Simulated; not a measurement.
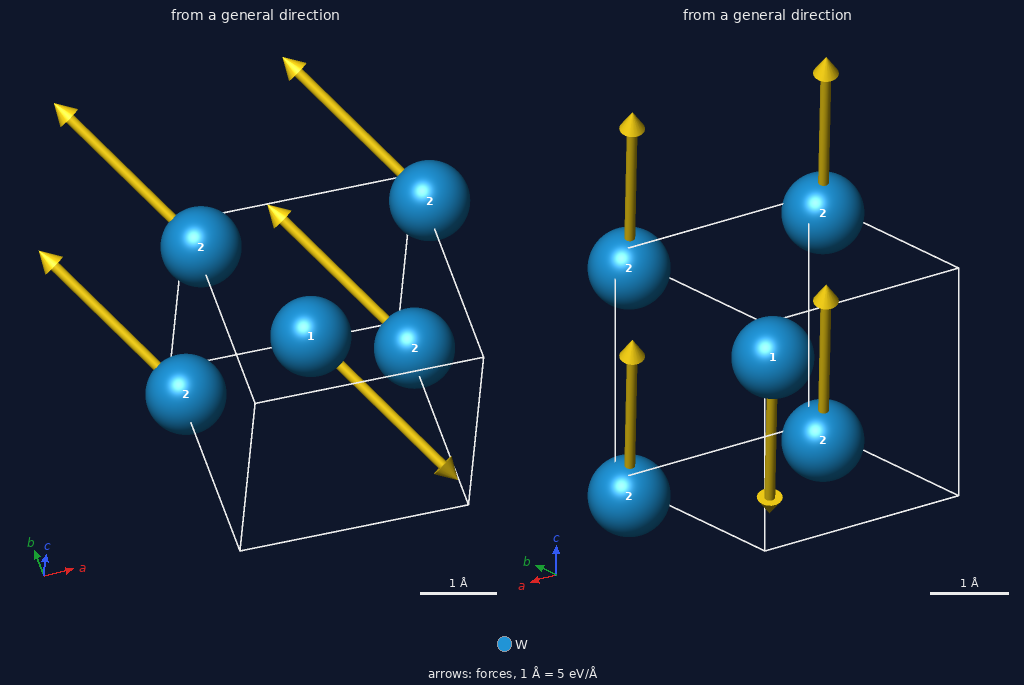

This spheres-only model is shown from two general directions. The lines enclose the simulation cell; boundary atoms appear with their images. The arrows are the computed forces on the atoms.

System: W. Calculation details: unnamed code, DFT PBEsol, scalar-relativistic, plane waves, PAW; 420 eV cutoff, a 10×10×10 k-point grid, Gaussian smearing of 0.15 eV, no spin polarisation.

**Are the atoms in equilibrium?**

No. The atoms still feel forces of up to about 11 eV/Å, far above a usual threshold of 0.01 to 0.03 eV/Å.

**Which atom has the biggest force on it?**

W1 and W2, about 11 eV/Å.

Its origin is a measured structure from the Crystallography Open Database. The cell was then strained or its atoms displaced on purpose. A calculation with the program used it as input.

The PBEsol single point behind this (2 atoms in its input) needed 17 s on one thread of Arm Neoverse V2, with a peak memory of 0.47 GiB. The host was shared, and the program was a development build.
